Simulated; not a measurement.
ZrS

```
CELL_PARAMETERS angstrom
3.53495 0.00000 0.00000
0.00000 3.53495 0.00000
0.00000 0.00000 6.85115
ATOMIC_POSITIONS crystal
Zr 0.00000 0.50000 0.19005
Zr 0.50000 0.00000 0.80995
S 0.00000 0.50000 0.71241
S 0.50000 0.00000 0.28759
```

Space group P4/nmm; changed on purpose from its base cell (strained and moved within a subgroup); not relaxed (largest force 1.3 eV/Å); computed pressure about −6 GPa in this cell.

All numbers below come from DFT PBE, scalar-relativistic, plane waves, PAW.

Core electrons are frozen (PAW), and the valence fields are smoothed inside the atomic spheres.

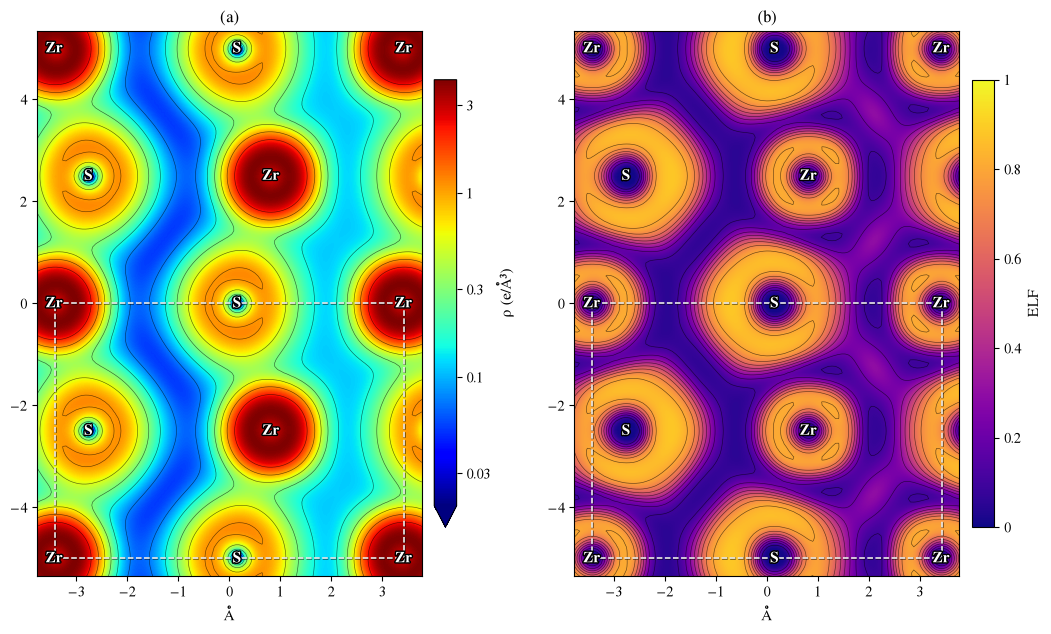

Figure 1. (a) valence electron density; (b) ELF on the (11̄0) plane of the conventional cell.

Q: Read the bonding off the picture.

A:
- Atoms in the plane: Zr and S.
- Zr–S (2.59 Å): ρ is about 0.38 e/Å³ halfway; the ELF peaks at about 0.85 in the valence shell of S, 0.8 Å from its nucleus, and is about 0.30 at the midpoint; no localised pair shows between them.
- Between the atoms the lowest density in this plane is 0.05 e/Å³.
- The features right at Zr lie inside the PAW spheres, where the map follows smoothed inner orbitals and isn't to be read closely.

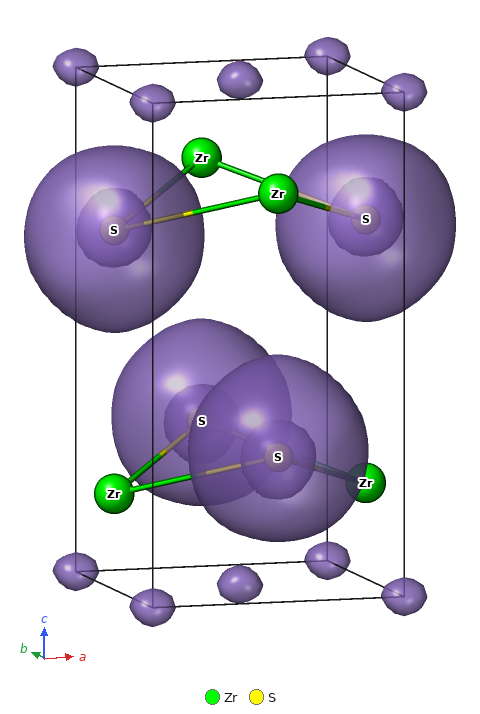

Figure 2. Isosurface of the ELF at 0.65 (purple), seen slightly off an axis. Core shells and regions of very low density are left out. Sticks mark near contacts.

Q: Where are the electrons localised?

A: At this value the surface marks out two regions wrapped around S (the valence shell of each) and two pockets between the atoms, centred on no nucleus (multi-centre or interstitial), counted in one cell of 4 atoms. Regions shared between cells count once.

Q: Does the calculation give a band gap?

A: It has no gap at the Fermi level at this level of theory.

Time and hardware: the PBE single point behind this (4 atoms in its input) took 33 s of wall time on one thread (processor not recorded). Command: `dft run input.yaml --threads 1 --pin off --max-ram 1331MiB --backend cpu --events-out ev --progress --plain --runs-dir out`. The program was a development build.
